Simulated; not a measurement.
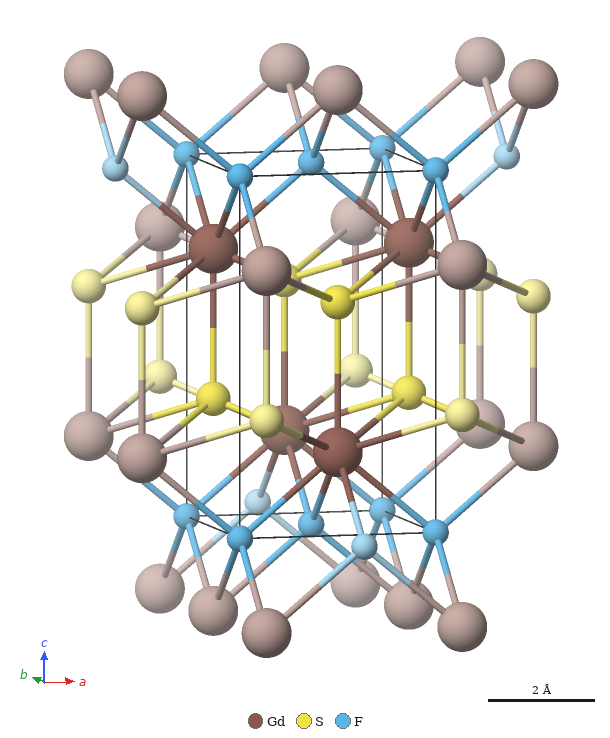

An orthographic ball-and-stick view of the structure, slightly off an axis. Atoms at the boundary of the conventional unit cell (the box) are drawn once for each face, edge or corner they touch. Bonded atoms from the next cells complete the picture, in fainter colours.

GdSF, PbFCl type, space group P4/nmm (No. 129), a = 3.849 Å, b = 3.849 Å, c = 6.916 Å, α = 90.00°, β = 90.00°, γ = 90.00°. Starting structure: a structure as deposited in the Crystallography Open Database. Earlier steps of the study may have refined or changed the cell and positions. It was the input of a calculation with the program.

This one geometry was computed with an electronic-structure code (DFT, plane waves, PAW) at four levels of theory: r2SCAN, PBE with spin-orbit coupling, LDA and PBEsol.

Q: Which level gives the highest pressure at this volume, and what does that say about its equilibrium volume?

A: Highest: PBE with spin-orbit coupling (-0.1 GPa), which points to the largest equilibrium volume. Lowest, with the smallest volume: LDA (-8.1 GPa). Levels within 0.5 GPa of each other can't be told apart.

Q: How does the band gap change with the level of theory?

A: LDA: a gap of 0.92 eV on the k-mesh; PBEsol: a gap of 1.02 eV on the k-mesh; PBE with spin-orbit coupling: a gap of 1.04 eV on the k-mesh; r2SCAN: a gap of 1.43 eV on the k-mesh.

Q: Collect the results in a table.

A:
| level | cutoff (eV) | k-mesh of the run's cell | gap (eV) | pressure (GPa) | absolute moment (μB/atom) |
| --- | --- | --- | --- | --- | --- |
| r2SCAN | 500 | 8×8×4 | 1.43 | -1.7 | 2.37 |
| PBE with spin-orbit coupling | 420 | 8×8×4 | 1.04 | -0.1 | 2.32 |
| LDA | 420 | 8×8×4 | 0.92 | -8.1 | 2.34 |
| PBEsol | 420 | 8×8×4 | 1.02 | -4.7 | 2.34 |

Gaps are taken on the k-mesh or band path of each run.

Wall time of the runs with 6 atoms in the input: LDA single point, 7.2 s; PBEsol single point, 7.3 s; r2SCAN single point, 31 s; PBE single point with spin-orbit coupling, 4.2 min. They ran on 4 threads of Arm Neoverse V2. Launch command: `dft run input.yaml --threads 4 --pin off --max-ram 8192MiB --backend cpu --events-out ev --progress --plain --runs-dir out`. The times give a sense of scale, and aren't a controlled comparison. The hosts were shared with other jobs. The program was a development build.
